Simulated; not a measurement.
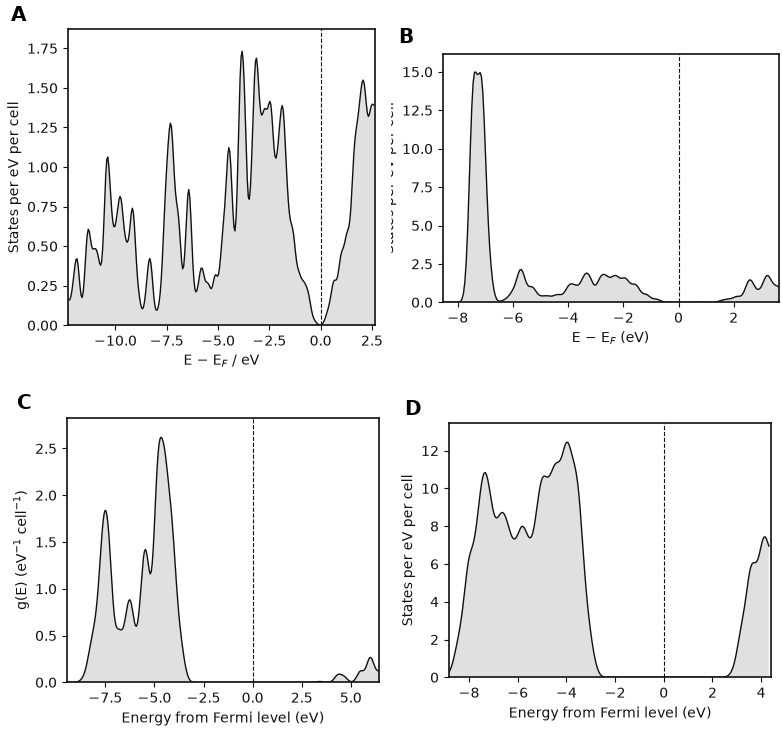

Four computed total densities of states (energies from the Fermi level, put mid-gap where there is a gap; curves built from the levels of the k mesh are broadened by Gaussians of 0.3 to 0.4 eV).

Q: Match each plot to its system.
1. MgO, space group R-3m, 2 atoms in the cell, rocksalt type, epitaxial (111) strain −2.0%; HSE06, the program
2. HfO$_{2}$, space group P2_1/c, 12 atoms in the cell, epitaxial (xy) strain +1.0%; HSE06, the program
3. Si, space group I4_1/amd (No. 141), 2 atoms in the cell, diamond type, uniaxial (z) strain +4.0%; r2SCAN, the program
4. ZnSe, space group R3m (No. 160), 2 atoms in the cell, zincblende type, epitaxial (111) strain −4.0%; PBE, the program

A: A is 3 (Si: gap 0.6 eV, 2 atoms in the cell); B is 4 (ZnSe: gap 1.3 eV, 2 atoms in the cell); C is 1 (MgO: gap 6.8 eV, 2 atoms in the cell); D is 2 (HfO$_{2}$: gap 5.7 eV, 12 atoms in the cell).

Run times: 4 timed runs behind this (inputs of 2 to 12 atoms) took 1.8 to 96 s of wall time each, on 2 threads of AMD EPYC 7R13 (Zen 3), plus one NVIDIA H100 GPU for 2 of the runs. The hosts were shared with other jobs. The program was a development build.
